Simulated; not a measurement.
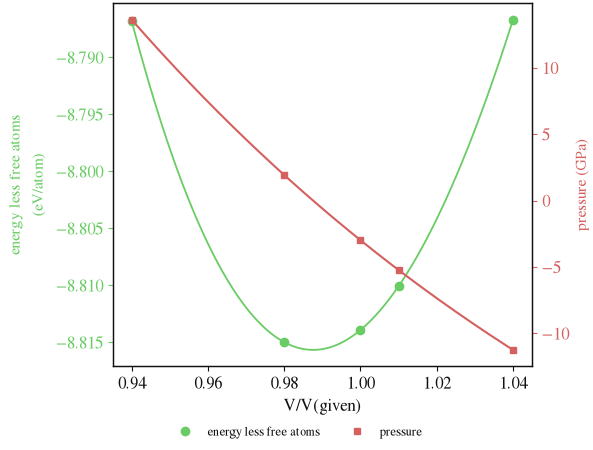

Method: periodic Kohn-Sham DFT of a crystal at fixed atoms, scaled to the stated factor times the given cell; pressure positive in compression, energy less spherical unpolarised free atoms. Level: PBEsol.

- method: all-electron LAPW
- relativity: scalar
- k mesh: 9×9×9
- occupations: Fermi–Dirac
- smearing width: 0.05 eV
- basis error target: 0.5 (meV/atom)
- nucleus: Gaussian

Cell as given: a = 3.911 Å, b = 3.911 Å, c = 3.911 Å, α = 90.00°, β = 90.00°, γ = 90.00°; 4 atoms.

Energy less free atoms and pressure against V/V(given) for HfRh₃, space group Pm-3m (No. 221).

V(given) is 14.96 Å³/atom.

A third-order Birch–Murnaghan fit gives V0 = 14.77 Å³/atom, B0 = 246 GPa and B′ = 4.6. The energy less free atoms is −8.7868 eV/atom at V/V(given) 0.94 and −8.7867 eV/atom at 1.04; the lowest computed point is at V/V(given) 0.98 (−8.8150 eV/atom). The pressure falls from 13.6 GPa at V/V(given) 0.94 to −11.2 GPa at 1.04, and changes sign near 0.99.

Note: no spin-orbit coupling on heavy atoms.

Run times: 5 timed runs behind this (inputs of 4 atoms) took 1.8 to 3.6 min of wall time each (median 1.9 min), on one thread of Arm Neoverse V1. Launch command: `dft run input.yaml --threads 1 --pin off --max-ram 4096MiB --backend cpu --events-out ev --progress --plain --runs-dir out`. The hosts were shared, and the program was a development build.
